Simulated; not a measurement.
The coordinates of a crystal:

```cif
data_structure
_symmetry_space_group_name_H-M 'P 1'
_symmetry_Int_Tables_number 1
_cell_length_a 6.3259
_cell_length_b 2.7358
_cell_length_c 6.0773
_cell_angle_alpha 90.000
_cell_angle_beta 120.755
_cell_angle_gamma 90.000
_cell_volume 90.39
loop_
_atom_site_label
_atom_site_type_symbol
_atom_site_fract_x
_atom_site_fract_y
_atom_site_fract_z
_atom_site_occupancy
O1 O 0.15500 0.50000 0.23000 1
O2 O 0.84500 0.50000 0.77000 1
Na1 Na 0.50000 0.00000 0.50000 1
Cu1 Cu 0.00000 0.00000 0.00000 1
O3 O 0.65500 0.00000 0.23000 1
O4 O 0.34500 0.00000 0.77000 1
Na2 Na 0.00000 0.50000 0.50000 1
Cu2 Cu 0.50000 0.50000 0.00000 1
```

What does this file describe?

It has the composition NaCuO2. The symmetry is that of C2/m (No. 12), on a base-centred monoclinic lattice. Counting shared atoms by their share gives 2 Na, 2 Cu, 4 O, or 8 atoms. The O atoms are each bonded to three Na and two Cu (2.30 to 2.38 Å to Na, 1.84 Å to Cu). The coordination shell of Na holds six O in a distorted octahedral arrangement at 2.30 to 2.38 Å. Cu is coordinated by four O in a distorted square planar arrangement at 1.84 Å. Some metal-metal contacts may not be counted. With all bonds counted the structure is a three-dimensional framework. Leaving out the bonds to Na, what remains is CuO2 chains along [010].

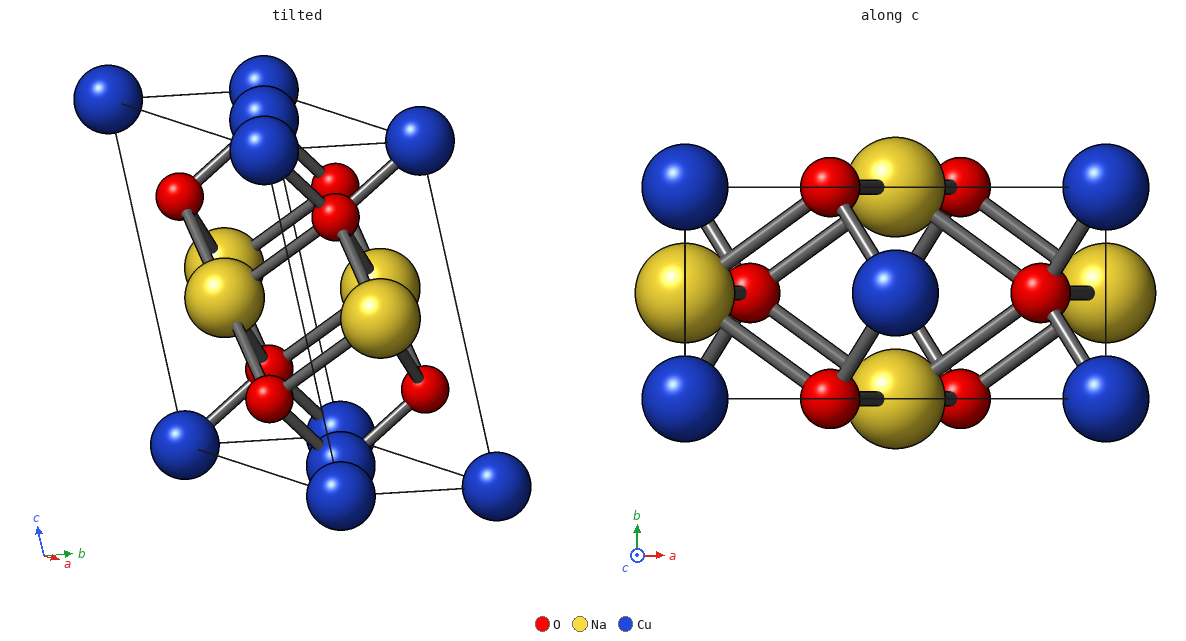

Structure drawing (ball-and-stick), viewed slightly off an axis and along the c axis. One conventional unit cell is framed, with atoms on its boundary repeated. Colours: sodium yellow, copper blue, oxygen red.

Note that this is a structure as deposited in the Crystallography Open Database, scaled to 98.7 % of the listed volume, and that it hasn't been relaxed. The program was used for an electronic-structure calculation on it.

Cost: the run behind this (8 atoms in its input) needed 71 s (wall time) on one thread (processor not recorded). The program was a development build.
